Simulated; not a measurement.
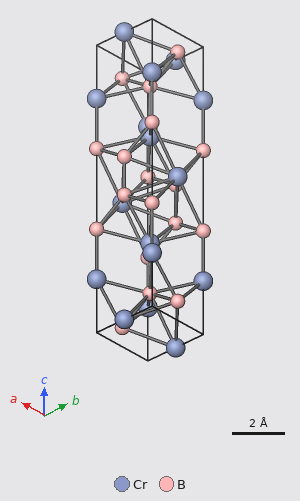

Phonons of solid Cr3B4, at the zone centre. A ball-and-stick model of the conventional cell (2 times the calculation's cell), seen from a free direction. Lengths and directions refer to the drawn axes.

Method: DFT PBE, scalar-relativistic, plane waves, PAW.

The input:
```yaml
crystal:
  lattice:
    - [-1.46390981, 1.4700100002, 6.5020326511]
    - [1.46390981, -1.4700100002, 6.5020326511]
    - [1.46390981, 1.4700100002, -6.5020326511]
  atoms:
    - { symbol: Cr, position: [0.8143034803, 0.8143034803, 0.0] }
    - { symbol: Cr, position: [0.1856965197, 0.1856965197, 0.0] }
    - { symbol: Cr, position: [0.5, 0.0, 0.5] }
    - { symbol: B, position: [0.6400838595, 0.6400838595, 0.0] }
    - { symbol: B, position: [0.3599161405, 0.3599161405, 0.0] }
    - { symbol: B, position: [0.0663963432, 0.5663963432, 0.5] }
    - { symbol: B, position: [0.9336036568, 0.4336036568, 0.5] }
basis:
  ecutwfc: 420
kpoints:
  mp_grid: { grid: [18, 18, 18] }
hamiltonian:
  xc: pbe
scf:
  occupations: { method: fermi_dirac, width: 0.15 }
output:
  eigenvalues: true
phonons:
  method: dfpt
  eigenvectors: true
```

Command:
```bash
dft run input.yaml --threads 4 --pin off --max-ram 8192MiB --backend cpu --events-out ev --progress --plain --runs-dir out
```

The frequencies depend somewhat on the k-mesh and the smearing.

**Which optical modes does it have, at what frequencies, and is it stable there?**

The calculation's cell holds 7 atoms, so there are 18 optical modes, in 18 levels. The optical modes span 3B₃u + 3B₂g + 3B₂u + 3B₃g + 3B₁u + 3A_g. No level is unstable.

```tsv
level	symmetry	frequency (cm⁻¹)	activity
1	B₃u	201	infrared-active
2	B₂g	219	Raman-active
3	B₂u	243	infrared-active
4	B₃g	246	Raman-active
5	B₁u	284	infrared-active
6	A_g	318	Raman-active
7	B₂u	499	infrared-active
8	B₁u	500	infrared-active
9	B₃u	511	infrared-active
10	B₃g	525	Raman-active
11	B₂g	527	Raman-active
12	B₃u	545	infrared-active
13	B₂g	564	Raman-active
14	A_g	568	Raman-active
15	B₁u	705	infrared-active
16	B₂u	854	infrared-active
17	B₃g	866	Raman-active
18	A_g	907	Raman-active
```

In this calculation the crystal has no gap, so free carriers would screen its infrared response.

The modes drawn as arrows, 6 of the levels:

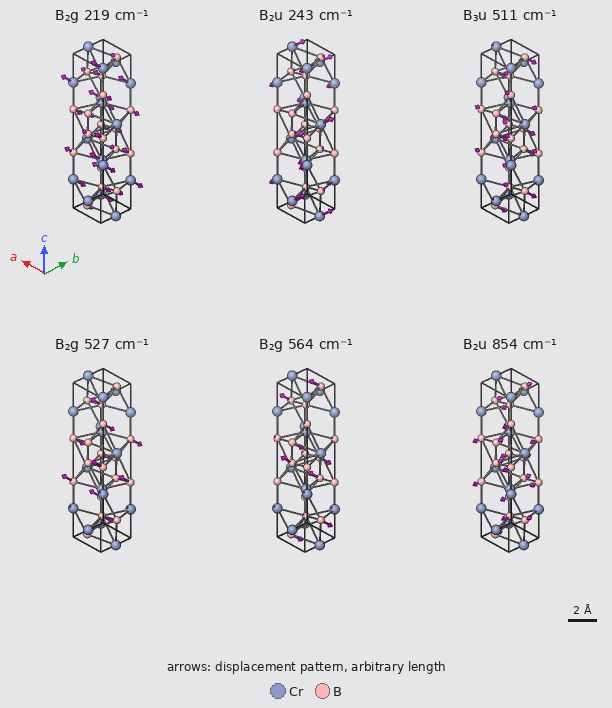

The PBE phonon run behind this needed 30 min (wall time) on 4 threads of AMD EPYC 7R43 (Zen 3), with a peak memory of 5.7 GiB. The host was shared, so the time is rough. The program was a development build.
